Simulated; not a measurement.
# In2Pt (Fm-3m): cell relaxations under several functionals

The task is cell relaxations under several functionals, for In2Pt (Fm-3m).

All numbers are computed with the Python package of the program. The levels of theory stand in the script.

### Step 1. Starting point

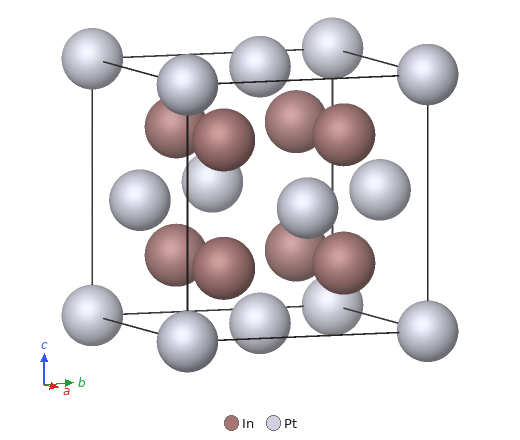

The starting structure, viewed slightly off an axis; indium brown, platinum light grey. The cell is the conventional one. Atoms on cell faces are repeated.

No structure file is read: the coordinates are typed or built in the script.

### Step 2. Script

Contents of run_lattice.py:

```python
import logging
import sys

import dft as az
import numpy as np
from pymatgen.core import Lattice, Structure
from pymatgen.io.ase import AseAtomsAdaptor

logging.basicConfig(stream=sys.stdout, format="%(levelname)s %(message)s")
log = logging.getLogger("dft_job")
log.setLevel(logging.INFO)

def edges_and_angles(cell):
    cell = np.asarray(cell)
    a, b, c = np.linalg.norm(cell, axis=1)
    cosines = cell[1] @ cell[2] / (b * c), cell[0] @ cell[2] / (a * c), cell[0] @ cell[1] / (a * b)
    return (a, b, c, *np.degrees(np.arccos(cosines)))

pmg_structure = Structure(
    Lattice([(0.0, 3.182, 3.182), (3.182, 0.0, 3.182), (3.182, 3.182, 0.0)]),
    ["In", "In", "Pt"],
    [
        (0.25, 0.25, 0.25),
        (0.75, 0.75, 0.75),
        (0.0, 0.0, 0.0),
    ],
)
cell = az.Crystal.from_ase(AseAtomsAdaptor.get_atoms(pmg_structure))

setup = (
    cell.calculation()
    .kpoints(8, 8, 8)
    .occupations(az.OccupationsMethod.FERMI_DIRAC, width=0.1)
    .relax(cell=True, max_steps=60)
)

levels = [("lda", "none"), ("blyp", "d3bj"), ("pbesol", "d3bj")]
log.info("level            a       b       c    alpha   beta  gamma  V/atom  steps")
for name, dispersion in levels:
    seen = []
    run = setup.functional(name, dispersion=dispersion).session().plan()
    outcome = run.execute(on_event=lambda e: seen.append(e) if e["event"] == "relax_step" else None)
    cell = outcome.lattice.cell_ang
    label = name if dispersion == "none" else f"{name}+{dispersion}"
    print("{:13s} {:7.4f} {:7.4f} {:7.4f} {:6.2f} {:6.2f} {:6.2f}".format(label, *edges_and_angles(cell)), f"{abs(np.linalg.det(cell)) / len(outcome.lattice.sites):7.3f} {len(seen):5d}")
```

### Step 3. The input behind the calls

The engine receives this input (first run):

```yaml
crystal:
  lattice:
    - [0.0, 3.182, 3.182]
    - [3.182, 0.0, 3.182]
    - [3.182, 3.182, 0.0]
  atoms:
    - { symbol: In, position: [0.25, 0.25, 0.25] }
    - { symbol: In, position: [0.75, 0.75, 0.75] }
    - { symbol: Pt, position: [0.0, 0.0, 0.0] }
kpoints:
  mp_grid:
    grid: [8, 8, 8]
hamiltonian:
  xc: lda
  dispersion: none
scf:
  occupations:
    method: fermi_dirac
    width: 0.1
relax:
  max_steps: 60
  cell: {}
```

### Step 4. Launch

Command:

```
$ python run_lattice.py
```

Log:

```text
INFO level            a       b       c    alpha   beta  gamma  V/atom  steps
DeckWarning: basis.ecutwfc = 420 eV, auto-derived from the records' recommended cutoffs: set by In (normal level)
lda            4.4644  4.4644  4.4644  60.00  60.00  60.00  20.972     5
blyp+d3bj      4.5418  4.5418  4.5418  60.00  60.00  60.00  22.083     5
pbesol+d3bj    4.4587  4.4587  4.4587  60.00  60.00  60.00  20.893     5
```

(Warnings from the package without file and line.)

Run time: 32 s. Hardware: 1 thread of Arm Neoverse V2, shared host; peak memory 0.53 GiB.

### Step 5. What changed from run to run

The engine's inputs for the other runs:

Run 2, against run 1:

```diff
@@ -14,2 +14,2 @@
-  xc: lda
-  dispersion: none
+  xc: blyp
+  dispersion: d3bj
```

Run 3, against run 1:

```diff
@@ -14,2 +14,2 @@
-  xc: lda
-  dispersion: none
+  xc: pbesol
+  dispersion: d3bj
```

### Step 6. The runs side by side

One row for each of the 3 runs:

```
run  functional  dispersion  energy (eV/atom)  final volume (Å³/atom)  pressure (GPa)  SCF cycles in all  CPU time (s)
  1         lda        none        -7720.2829                   20.97            0.00                 28            10
  2        blyp        d3bj        -7927.0691                   22.08           -0.02                 29            10
  3      pbesol        d3bj        -7812.5054                   20.89            0.02                 29            10
```

Energies are free energies F = E - TS of the smeared occupations. Totals under unlike functionals or potentials can't be compared directly.

### Step 7. Path of the relaxation of run 1

Step by step:

| step | energy from step 1 (eV/cell) | largest force component (eV/Å) | pressure (GPa) | volume (Å³) |
| --- | --- | --- | --- | --- |
| 1 | 0.0000 | 0.0000 | -2.62 | 64.44 |
| 2 | 0.0196 | 0.0000 | 4.82 | 60.61 |
| 3 | -0.0130 | 0.0000 | -0.22 | 63.04 |
| 4 | -0.0131 | 0.0000 | 0.00 | 62.92 |
| 5 | -0.0127 | 0.0000 | 0.00 | 62.92 |

Step 1 is the start. Step 5 repeats the geometry before it on a plane-wave basis chosen anew for that cell, so its energy need not be comparable with the rows above. Step 2 was tried and not accepted.

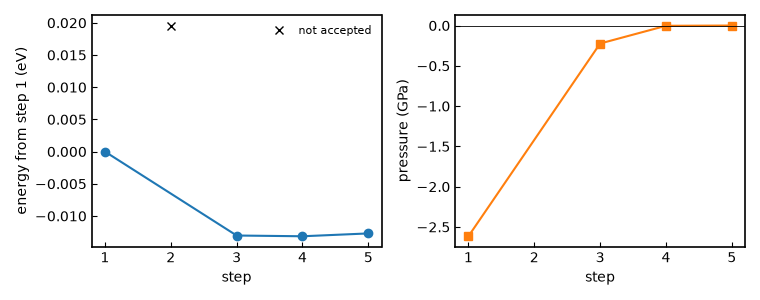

Energy and pressure along the relaxation.

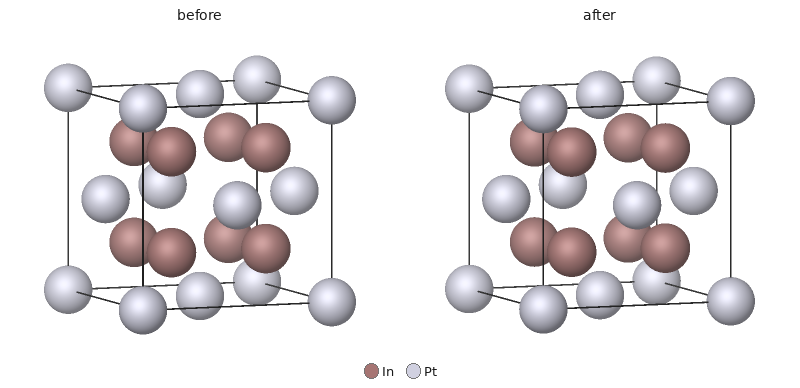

The structure before (left) and after (right) the relaxation, drawn at the same scale. The change is too small to see at this scale.

Lengths and angles in the start's conventional setting:

|  | before | after | change |
| --- | --- | --- | --- |
| a (Å) | 6.364 | 6.314 | -0.8 % |
| b (Å) | 6.364 | 6.314 | -0.8 % |
| c (Å) | 6.364 | 6.314 | -0.8 % |
| volume (Å³/atom) | 21.48 | 20.97 | -2.4 % |
| shortest distance (Å) | 2.756 | 2.734 | -0.8 % |
| space group (0.01 Å) | Fm-3m | Fm-3m | same |

Forces and stress were held to the start's 48 operations: a distortion of lower symmetry was not tested.

### Step 8. Path of the relaxation of run 3

Relaxation path:

```csv
step,energy from step 1 (eV/cell),largest force component (eV/Å),pressure (GPa),volume (Å³)
1,0.0000,0.0000,-3.04,64.44
2,0.0283,0.0000,5.87,60.00
3,-0.0176,0.0000,-0.30,62.85
4,-0.0178,0.0000,0.02,62.68
5,-0.0170,0.0000,0.02,62.68
```

Step 1 is the start. Step 5 repeats the geometry before it on a plane-wave basis chosen anew for that cell, so its energy need not be comparable with the rows above. Step 2 was tried and not accepted.

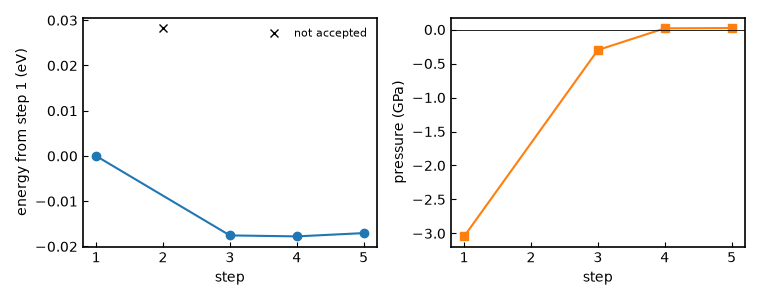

Energy and pressure along the relaxation.

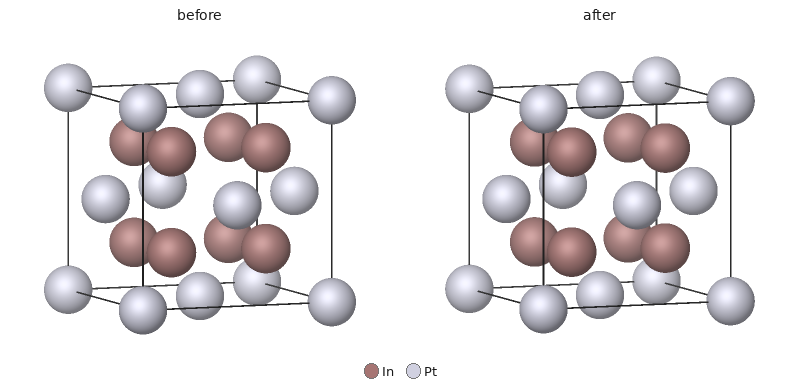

The structure before (left) and after (right) the relaxation, drawn at the same scale. The change is too small to see at this scale.

Lengths and angles in the start's conventional setting:

|  | before | after | change |
| --- | --- | --- | --- |
| a (Å) | 6.364 | 6.306 | -0.9 % |
| b (Å) | 6.364 | 6.306 | -0.9 % |
| c (Å) | 6.364 | 6.306 | -0.9 % |
| volume (Å³/atom) | 21.48 | 20.89 | -2.7 % |
| shortest distance (Å) | 2.756 | 2.730 | -0.9 % |
| space group (0.01 Å) | Fm-3m | Fm-3m | same |

The run keeps the 48 symmetry operations of the start, so it could not have lowered the symmetry.

### Step 9. Outcome

```
      quantity                                             value
 runs compared                                                 3
relaxed volume  20.89 (pbesol d3bj) to 22.08 Å³/atom (blyp d3bj)
```

What this shows: From smallest to largest: PBEsol+D3BJ (20.89 Å³ an atom, -2.7 % against the start), LDA (20.97 Å³ an atom, -2.4 % against the start) and BLYP+D3BJ (22.08 Å³ an atom, +2.8 % against the start). The spread is 5.7 % in volume. In run 1, over 2 moves the cell shrank by 2.4 % in volume, and the space group stayed Fm-3m. In run 3, the volume shrank by 2.7 % over 2 moves, and the space group stayed Fm-3m. Reading the output:
- No spin polarisation was allowed.
- Forces vanish by symmetry, so the ions can't move, and the end may be a saddle.
- BLYP and dispersion corrections can be off by several per cent in the lattices of metals, and by several GPa in the pressure at a fixed cell.
- For a metal this k-point mesh is coarse: on a finer one energies can move by several to tens of meV an atom and pressures by half a GPa or more, differences at one mesh by less.
- Edges and angles that the script prints are those of the cell as typed, here a primitive one.
- Spin-orbit coupling, which matters for elements this heavy, is left out.
